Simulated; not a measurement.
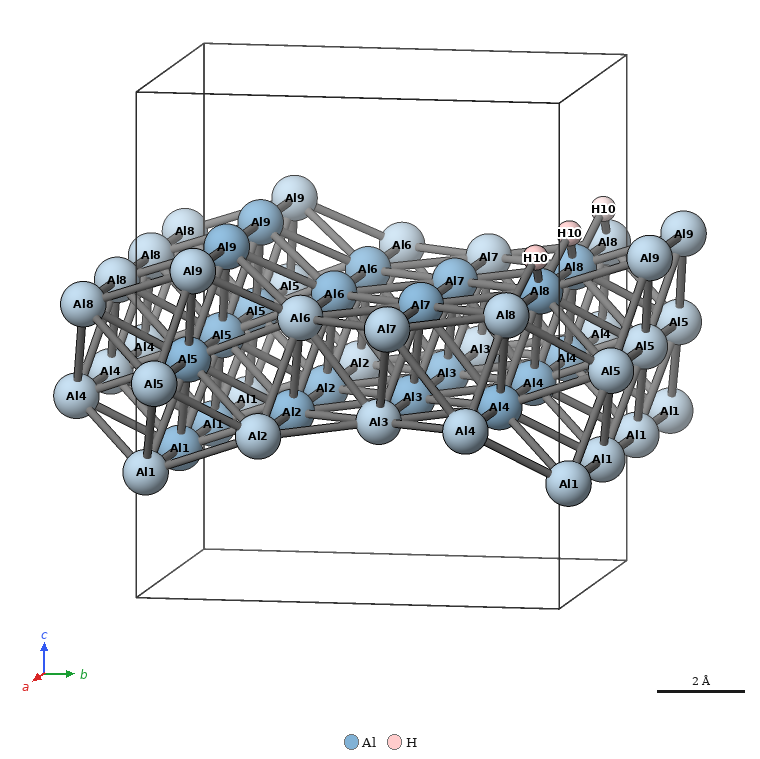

Fig. 1: The structure as given in the input (ball-and-stick view of the 2 × 1 repeat of the cell, with the vacuum cut short, seen slightly off an axis; neighbours outside the cell are drawn fainter; atoms are numbered from 1 in the order of the input). An atom can appear more than once, as a periodic image.

**Al$_{9}$H: geometry relaxation (part 1 of 2)**

- system: Al$_{9}$H (slab, 10 atoms in the cell)
- method: DFT PBE, scalar-relativistic, plane waves, PAW, PAW set soft_1, no spin polarisation

The structure derives from a Materials Project entry. The input holds or restrains some coordinates. Figures and captions count atoms from 1; the log counts them from 0 in places.

The program's output
```
Engine: dft, x86_64-unknown-linux-gnu
Pseudopotentials: kind: paw
Pseudopotential: Al, paw, valence charge 3, recommended cutoff 420 eV (normal), [file]
Pseudopotential: H, paw, valence charge 1, recommended cutoff 420 eV (normal), [file]
Functional definition: PBE
  parameter kappa = 0.804
  parameter beta = 0.06672455060314922
  exchange = pbe_x(kappa = kappa, mu = beta*pi^2/3)
  correlation = pbe_c(beta = beta)
Crystal: 10 atoms, lattice volume = 561.711 Å³
Basis set: ecut = 420 eV, 10991 PW (Γ), exchange–correlation on 40×144×288 points (8 copies of the dense FFT grid, shifted against one another)
Bands: 24, of which v1, the nominal top of the filled ones, is band 14 counted from 1 (13 counted from 0)
Symmetry: 1 space group operations
Space group: P1 (ITA 1), of the structure as read, at distance tolerance 8.3e-5 Å
k-points: 14 of 27 (time reversal used)
Non-local potential: Al, projectors of the file, l = 0: 2, l = 1: 2, l = 2: 1
Non-local potential: H, projectors of the file, l = 0: 2, l = 1: 1
PAW form: soft (Blöchl's): semilocal exchange-correlation on the pseudo side does not see the compensation charge
PAW one-centre angular grid: Al, 110 points (default); XC on 64 Gauss nodes
PAW one-centre angular grid: H, 110 points (default); XC on 64 Gauss nodes
Initial density: superposition of atomic densities (neutral atoms: chi_scale 0, normalization atom)
Initial wavefunctions: pseudopotential atomic-orbital guess
Functional: x = pbe(κ = 0.804, μ = 0.2195149727645171), c = pbe(β = 0.06672455060314922)
SCF iter   1: F=—  HF=-4851.584466 eV  |F-HF|=—  |Δ(HF+E_count)|=         —  Δρ=2.07e-2  dr2=8.02e0  ethr=3.10e-3  p=-0.000 e·Å  D=-2.71e-7 V/Å  ΔV_dip=0.00 eV  dr2_dipole=9.89e-2  V_vac-E_F(+/−)=6.28/6.28 eV  ⟨swp⟩=9.4  Hψ=2437  notcnv=0
efield: sawtooth ramp at fractional position 0.7973 (placed from the atoms, in the widest stretch of the axis that holds none; the zero of the levels goes with the place), width 0.0400; the density the first Hamiltonian is built on has a dipole p = -0.000 e·Å; the dipole correction subtracts the counter field D = -2.71e-7 V/Å, which shifts the + side's vacuum level by +0.00 eV against the − side's; the planar-averaged density in the ramp window peaks in size at 6.3e-7 e/Å³
preconditioner: auto → LDOS  [metal: Δε(μ)=0.014 eV  Ē_g=6.482 eV  σ=0.100 eV  W_gap=0.08  n_scr=42 (ndim 8)  ℏωp=8.3 eV  f_vac=0.545  D(μ)=4.63/eV (n_scr^D=20)  β→1.0]
SCF iter   2: F=—  HF=-4850.115663 eV  |F-HF|=—  |Δ(HF+E_count)|=    1.47e0  Δρ=9.90e-3  dr2=3.08e0  ethr=3.10e-3  p=-0.105 e·Å  D=-3.37e-2 V/Å  ΔV_dip=0.68 eV  dr2_dipole=3.25e-1  V_vac-E_F(+/−)=4.13/3.45 eV  ⟨swp⟩=4.0  Hψ=885  notcnv=0  defer=44
SCF iter   3: F=—  HF=-4849.762138 eV  |F-HF|=—  |Δ(HF+E_count)|=   3.54e-1  Δρ=2.30e-3  dr2=1.03e-1  ethr=3.10e-3  p=-0.010 e·Å  D=-3.30e-3 V/Å  ΔV_dip=0.07 eV  dr2_dipole=1.40e-3  V_vac-E_F(+/−)=4.44/4.38 eV  ⟨swp⟩=3.1  Hψ=624  notcnv=0  defer=45
SCF iter   4: F=—  HF=-4849.752411 eV  |F-HF|=—  |Δ(HF+E_count)|=   9.73e-3  Δρ=5.02e-4  dr2=4.11e-3  ethr=3.69e-4  p=-0.001 e·Å  D=-3.36e-4 V/Å  ΔV_dip=0.01 eV  dr2_dipole=7.18e-6  V_vac-E_F(+/−)=4.16/4.15 eV  ⟨swp⟩=2.9  Hψ=618  notcnv=0  defer=46
SCF iter   5: F=—  HF=-4849.752745 eV  |F-HF|=—  |Δ(HF+E_count)|=   3.34e-4  Δρ=1.54e-4  dr2=5.34e-4  ethr=1.47e-5  p=0.001 e·Å  D=3.91e-4 V/Å  ΔV_dip=-0.01 eV  dr2_dipole=1.20e-4  V_vac-E_F(+/−)=4.12/4.13 eV  ⟨swp⟩=2.4  Hψ=507  notcnv=0  defer=46
SCF iter   6: F=—  HF=-4849.752839 eV  |F-HF|=—  |Δ(HF+E_count)|=   9.41e-5  Δρ=4.07e-5  dr2=3.40e-5  ethr=1.91e-6  p=0.003 e·Å  D=1.08e-3 V/Å  ΔV_dip=-0.02 eV  dr2_dipole=2.42e-7  V_vac-E_F(+/−)=4.11/4.13 eV  ⟨swp⟩=2.8  Hψ=457  notcnv=0  defer=46
SCF iter   7: F=-4849.752846 eV  HF=-4849.752846 eV  |F-HF|=8.07e-7  |Δ(HF+E_count)|=   6.46e-6  Δρ=1.22e-5  dr2=2.08e-6  ethr=5.58e-8  p=0.004 e·Å  D=1.23e-3 V/Å  ΔV_dip=-0.03 eV  dr2_dipole=2.24e-8  V_vac-E_F(+/−)=4.11/4.13 eV  ⟨swp⟩=27.9  Hψ=4083  notcnv=0
SCF 1 converged in 7 iterations: F = -4849.752846 eV  dr2 = 2.08e-6
  Residual-converged pass: ⟨swp⟩=1.0  Hψ=392  notcnv=0  max |occ|·‖R‖ = 7.0e-9 eV (tolerance 1.0e-8 eV)  dr2=2.08e-6  dr2_onsite=1.51e-8  max |Δocc| = 1.5e-10
  greatest PAW one-centre occupation: 0.496 electrons in one spin orbital (limit 2), on the Al atom at site 8 (counted from 0), in its partial waves of l = 0
relax step   1: F+E_penalty+E_count = -4849.75284637 eV  Δ(F+E_penalty+E_count) = +0.000e0 eV  max|allowed force component| = 1.700e0 eV/Å  Δτ_max = 0.0000 Å  (7 SCF iters, dr2 threshold 1.56e-5 eV, accepted)
Initial density: handed on by an earlier stage of this run
Initial wavefunctions: those handed on with the density
iter 1 solved again at ethr=3.11e-4 eV; its pass at ethr=3.10e-3 eV (dr2=8.70e-2 eV) is discarded
SCF iter   1: F=—  HF=-4849.951984 eV  |F-HF|=—  |Δ(HF+E_count)|=         —  Δρ=3.35e-3  dr2=8.78e-2  ethr=3.11e-4  p=0.004 e·Å  D=1.23e-3 V/Å  ΔV_dip=-0.03 eV  dr2_dipole=8.91e-4  V_vac-E_F(+/−)=4.10/4.13 eV  ⟨swp⟩=1.0  Hψ=1414  notcnv=0  defer=45
efield: sawtooth ramp at fractional position 0.7973 (handed on by an earlier solve), width 0.0400; the density the first Hamiltonian is built on has a dipole p = 0.004 e·Å; the dipole correction subtracts the counter field D = 1.23e-3 V/Å, which shifts the + side's vacuum level by -0.03 eV against the − side's; the planar-averaged density in the ramp window peaks in size at 3.3e-7 e/Å³
preconditioner: auto → LDOS  [metal: Δε(μ)=0.015 eV  Ē_g=6.128 eV  σ=0.100 eV  W_gap=0.08  n_scr=42 (ndim 8)  ℏωp=8.3 eV  f_vac=0.572  D(μ)=4.51/eV (n_scr^D=20)  β→1.0]
SCF iter   2: F=—  HF=-4849.935002 eV  |F-HF|=—  |Δ(HF+E_count)|=   1.70e-2  Δρ=8.34e-4  dr2=9.93e-3  ethr=3.11e-4  p=-0.006 e·Å  D=-2.05e-3 V/Å  ΔV_dip=0.04 eV  dr2_dipole=1.44e-5  V_vac-E_F(+/−)=4.18/4.14 eV  ⟨swp⟩=2.0  Hψ=489  notcnv=0  defer=45
SCF iter   3: F=—  HF=-4849.933919 eV  |F-HF|=—  |Δ(HF+E_count)|=   1.08e-3  Δρ=1.89e-4  dr2=6.82e-4  ethr=3.55e-5  p=-0.004 e·Å  D=-1.19e-3 V/Å  ΔV_dip=0.02 eV  dr2_dipole=3.15e-6  V_vac-E_F(+/−)=4.16/4.14 eV  ⟨swp⟩=2.0  Hψ=508  notcnv=0  defer=45
SCF iter   4: F=-4849.933836 eV  HF=-4849.933836 eV  |F-HF|=1.26e-7  |Δ(HF+E_count)|=   8.24e-5  Δρ=4.02e-5  dr2=1.96e-5  ethr=3.57e-7  p=-0.004 e·Å  D=-1.22e-3 V/Å  ΔV_dip=0.02 eV  dr2_dipole=3.93e-7  V_vac-E_F(+/−)=4.16/4.14 eV  ⟨swp⟩=23.4  Hψ=4077  notcnv=0
SCF 2 converged in 4 iterations: F = -4849.933836 eV  dr2 = 1.96e-5
  greatest PAW one-centre occupation: 0.494 electrons in one spin orbital (limit 2), on the Al atom at site 8 (counted from 0), in its partial waves of l = 0
relax step   2: F+E_penalty+E_count = -4849.93383647 eV  Δ(F+E_penalty+E_count) = -1.810e-1 eV  max|allowed force component| = 5.957e-1 eV/Å  Δτ_max = 0.1425 Å  (4 SCF iters, dr2 threshold 1.00e-4 eV, accepted)
SCF iter   1: F=—  HF=-4849.966839 eV  |F-HF|=—  |Δ(HF+E_count)|=         —  Δρ=1.90e-3  dr2=1.70e-2  ethr=7.69e-4  p=-0.004 e·Å  D=-1.22e-3 V/Å  ΔV_dip=0.02 eV  dr2_dipole=2.88e-6  V_vac-E_F(+/−)=4.16/4.13 eV  ⟨swp⟩=2.0  Hψ=833  notcnv=0  defer=49
efield: sawtooth ramp at fractional position 0.7973 (handed on by an earlier solve), width 0.0400; the density the first Hamiltonian is built on has a dipole p = -0.004 e·Å; the dipole correction subtracts the counter field D = -1.22e-3 V/Å, which shifts the + side's vacuum level by +0.02 eV against the − side's; the planar-averaged density in the ramp window peaks in size at 7.0e-7 e/Å³
preconditioner: auto → LDOS  [metal: Δε(μ)=0.013 eV  Ē_g=6.111 eV  σ=0.100 eV  W_gap=0.07  n_scr=42 (ndim 8)  ℏωp=8.3 eV  f_vac=0.572  D(μ)=4.82/eV (n_scr^D=22)  β→1.0]
SCF iter   2: F=—  HF=-4849.963060 eV  |F-HF|=—  |Δ(HF+E_count)|=   3.78e-3  Δρ=3.21e-4  dr2=1.31e-3  ethr=6.08e-5  p=-0.009 e·Å  D=-2.75e-3 V/Å  ΔV_dip=0.06 eV  dr2_dipole=4.97e-5  V_vac-E_F(+/−)=4.20/4.14 eV  ⟨swp⟩=2.3  Hψ=643  notcnv=0  defer=47
SCF iter   3: F=—  HF=-4849.963072 eV  |F-HF|=—  |Δ(HF+E_count)|=   1.22e-5  Δρ=6.99e-5  dr2=7.44e-5  ethr=4.68e-6  p=-0.008 e·Å  D=-2.66e-3 V/Å  ΔV_dip=0.05 eV  dr2_dipole=3.05e-6  V_vac-E_F(+/−)=4.20/4.14 eV  ⟨swp⟩=2.0  Hψ=464  notcnv=0  defer=47
SCF iter   4: F=-4849.963082 eV  HF=-4849.963084 eV  |F-HF|=1.32e-6  |Δ(HF+E_count)|=   1.12e-5  Δρ=1.98e-5  dr2=7.12e-6  ethr=7.92e-8  p=-0.008 e·Å  D=-2.64e-3 V/Å  ΔV_dip=0.05 eV  dr2_dipole=1.18e-8  V_vac-E_F(+/−)=4.20/4.14 eV  ⟨swp⟩=23.0  Hψ=3996  notcnv=0
SCF 3 converged in 4 iterations: F = -4849.963082 eV  dr2 = 7.12e-6
  Residual-converged pass: ⟨swp⟩=1.0  Hψ=392  notcnv=0  max |occ|·‖R‖ = 7.0e-9 eV (tolerance 1.0e-8 eV)  dr2=7.12e-6  dr2_onsite=4.07e-8  max |Δocc| = 7.9e-11
  greatest PAW one-centre occupation: 0.495 electrons in one spin orbital (limit 2), on the Al atom at site 8 (counted from 0), in its partial waves of l = 0
relax step   3: F+E_penalty+E_count = -4849.96308229 eV  Δ(F+E_penalty+E_count) = -2.925e-2 eV  max|allowed force component| = 2.819e-2 eV/Å  Δτ_max = 0.0924 Å  (4 SCF iters, dr2 threshold 2.22e-5 eV, accepted)
iter 1 solved again at ethr=2.56e-8 eV; its pass at ethr=3.10e-3 eV (dr2=7.16e-6 eV) is discarded
SCF iter   1: F=—  HF=-4849.963037 eV  |F-HF|=—  |Δ(HF+E_count)|=         —  Δρ=1.98e-5  dr2=7.16e-6  ethr=2.56e-8  p=-0.008 e·Å  D=-2.64e-3 V/Å  ΔV_dip=0.05 eV  dr2_dipole=1.17e-8  V_vac-E_F(+/−)=4.20/4.14 eV  ⟨swp⟩=1.0  Hψ=1008  notcnv=0
efield: sawtooth ramp at fractional position 0.7973 (handed on by an earlier solve), width 0.0400; the density the first Hamiltonian is built on has a dipole p = -0.008 e·Å; the dipole correction subtracts the counter field D = -2.64e-3 V/Å, which shifts the + side's vacuum level by +0.05 eV against the − side's; the planar-averaged density in the ramp window peaks in size at 1.0e-6 e/Å³
preconditioner: auto → LDOS  [metal: Δε(μ)=0.060 eV  Ē_g=6.110 eV  σ=0.100 eV  W_gap=0.30  n_scr=42 (ndim 8)  ℏωp=8.3 eV  f_vac=0.572  D(μ)=4.76/eV (n_scr^D=20)  β→1.0]
SCF iter   2: F=—  HF=-4849.963086 eV  |F-HF|=—  |Δ(HF+E_count)|=   4.88e-5  Δρ=1.08e-5  dr2=2.58e-6  ethr=2.56e-8  p=-0.008 e·Å  D=-2.65e-3 V/Å  ΔV_dip=0.05 eV  dr2_dipole=5.71e-8  V_vac-E_F(+/−)=4.20/4.14 eV  ⟨swp⟩=2.0  Hψ=460  notcnv=0
SCF iter   3: F=—  HF=-4849.963086 eV  |F-HF|=—  |Δ(HF+E_count)|=   3.56e-7  Δρ=3.05e-6  dr2=1.48e-7  ethr=9.21e-9  p=-0.008 e·Å  D=-2.65e-3 V/Å  ΔV_dip=0.05 eV  dr2_dipole=5.24e-9  V_vac-E_F(+/−)=4.20/4.14 eV  ⟨swp⟩=2.6  Hψ=456  notcnv=0
SCF iter   4: F=-4849.963086 eV  HF=-4849.963086 eV  |F-HF|=7.76e-9  |Δ(HF+E_count)|=   1.47e-7  Δρ=5.16e-7  dr2=4.99e-9  ethr=3.57e-10  p=-0.008 e·Å  D=-2.65e-3 V/Å  ΔV_dip=0.05 eV  dr2_dipole=5.86e-10  V_vac-E_F(+/−)=4.20/4.14 eV  ⟨swp⟩=14.4  Hψ=2450  notcnv=0
SCF 4 converged in 4 iterations: F = -4849.963086 eV  dr2 = 4.99e-9
relax step   4: F+E_penalty+E_count = -4849.96308640 eV  Δ(F+E_penalty+E_count) = -4.111e-6 eV  max|allowed force component| = 2.820e-2 eV/Å  Δτ_max = 0.0000 Å  (4 SCF iters, accepted)
SCF iter   1: F=—  HF=-4849.963196 eV  |F-HF|=—  |Δ(HF+E_count)|=         —  Δρ=1.35e-4  dr2=1.40e-4  ethr=7.75e-6  p=-0.008 e·Å  D=-2.65e-3 V/Å  ΔV_dip=0.05 eV  dr2_dipole=2.62e-6  V_vac-E_F(+/−)=4.20/4.14 eV  ⟨swp⟩=2.1  Hψ=783  notcnv=0  defer=11
efield: sawtooth ramp at fractional position 0.7973 (handed on by an earlier solve), width 0.0400; the density the first Hamiltonian is built on has a dipole p = -0.008 e·Å; the dipole correction subtracts the counter field D = -2.65e-3 V/Å, which shifts the + side's vacuum level by +0.05 eV against the − side's; the planar-averaged density in the ramp window peaks in size at 9.5e-7 e/Å³
preconditioner: auto → LDOS  [metal: Δε(μ)=0.059 eV  Ē_g=6.108 eV  σ=0.100 eV  W_gap=0.30  n_scr=42 (ndim 8)  ℏωp=8.3 eV  f_vac=0.572  D(μ)=4.80/eV (n_scr^D=22)  β→1.0]
SCF iter   2: F=—  HF=-4849.963162 eV  |F-HF|=—  |Δ(HF+E_count)|=   3.34e-5  Δρ=3.20e-5  dr2=1.64e-5  ethr=5.01e-7  p=-0.008 e·Å  D=-2.69e-3 V/Å  ΔV_dip=0.05 eV  dr2_dipole=6.66e-7  V_vac-E_F(+/−)=4.20/4.14 eV  ⟨swp⟩=2.6  Hψ=667  notcnv=0  defer=12
SCF iter   3: F=—  HF=-4849.963229 eV  |F-HF|=—  |Δ(HF+E_count)|=   6.61e-5  Δρ=7.93e-6  dr2=1.27e-6  ethr=5.85e-8  p=-0.008 e·Å  D=-2.68e-3 V/Å  ΔV_dip=0.05 eV  dr2_dipole=5.06e-9  V_vac-E_F(+/−)=4.20/4.14 eV  ⟨swp⟩=2.6  Hψ=482  notcnv=0  defer=12
SCF iter   4: F=-4849.963229 eV  HF=-4849.963229 eV  |F-HF|=7.37e-8  |Δ(HF+E_count)|=   5.26e-7  Δρ=2.04e-6  dr2=5.17e-8  ethr=3.57e-10  p=-0.008 e·Å  D=-2.68e-3 V/Å  ΔV_dip=0.05 eV  dr2_dipole=6.01e-10  V_vac-E_F(+/−)=4.20/4.14 eV  ⟨swp⟩=15.1  Hψ=2983  notcnv=0
SCF 5 converged in 4 iterations: F = -4849.963229 eV  dr2 = 5.17e-8
relax step   5: F+E_penalty+E_count = -4849.96322915 eV  Δ(F+E_penalty+E_count) = -1.428e-4 eV  max|allowed force component| = 3.126e-3 eV/Å  Δτ_max = 0.0095 Å  (4 SCF iters, accepted)
```

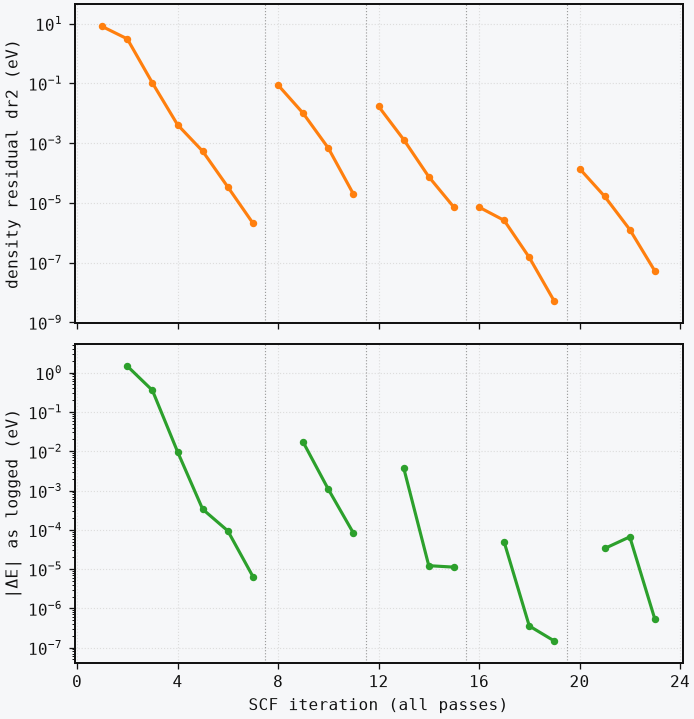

Fig. 2: Convergence of the self-consistent field: density residual dr2 and size of the energy change against the SCF iteration. The dotted lines part the SCF passes of the relaxation: geometry steps, rejected trials and re-solves on a re-selected basis. The 5 passes take 4 to 7 iterations each, 23 in all.

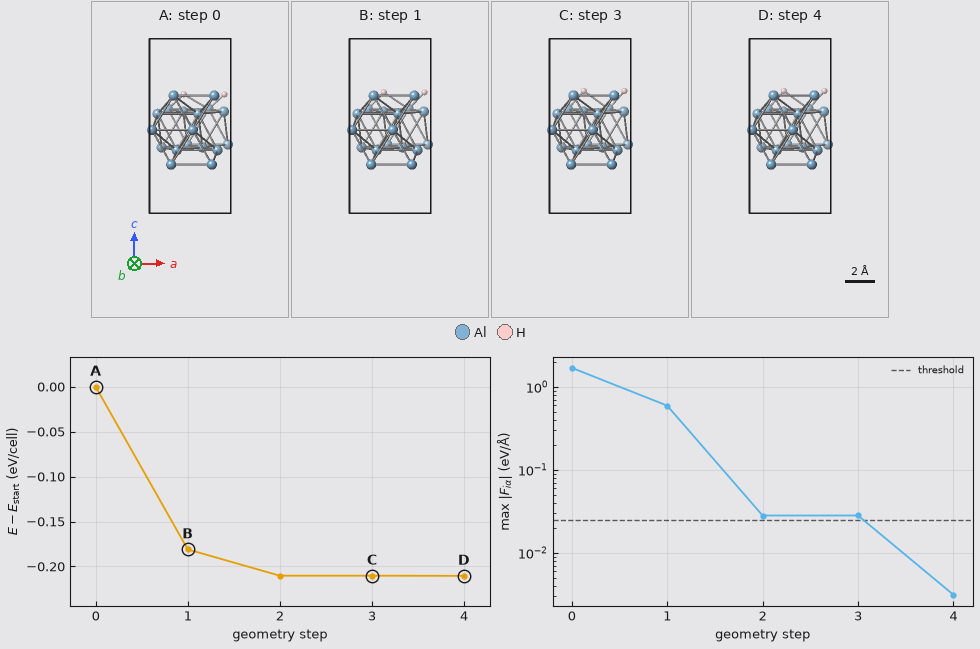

Fig. 3: Frames of the restrained relaxation (ball-and-stick view of the 2 × 1 repeat of the cell, with the vacuum cut short, along the b axis) above the curves, on which the letters mark them (the first geometry is step 0 here and step 1 in the log).

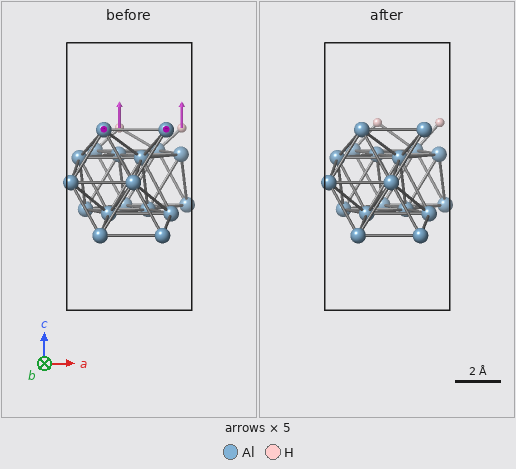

Fig. 4: Before (left) and after (right) the restrained relaxation, at one scale (ball-and-stick view of the 2 × 1 repeat of the cell, with the vacuum cut short, along the b axis). The pink arrows give the displacements, magnified 5 times. After 4 geometry steps the energy has fallen by 0.210 eV per cell of the calculation. The largest force component left free by the constraints goes from 1.7 to 0.0031 eV/Å. The largest move is that of H10, 0.24 Å. By element the largest moves are H 0.24 Å, Al 0.11 Å. The lattice vectors keep their values. Distances before and after: Al8–H10 1.497 → 1.669 Å, Al8–Al9 2.782 → 2.885 Å, Al6–Al9 2.889 → 2.808 Å, Al5–Al9 2.830 → 2.867 Å. Among the angles that change: Al8–H10–Al8 106.1° → 94.8°. (Atoms are counted from 1 in the order of the input.)

Time and hardware: a run of the PBE relaxation behind this (10 atoms in its input) took 99 s of wall time on one thread of Intel Xeon Platinum 8259CL (Skylake/Cascade Lake), with a peak memory of 0.67 GiB. Command: `dft run input.yaml --threads 1 --pin off --max-ram 3072MiB --backend cpu --events-out ev --progress --plain --runs-dir out`. The host was shared, so the time is rough. The program was a development build.
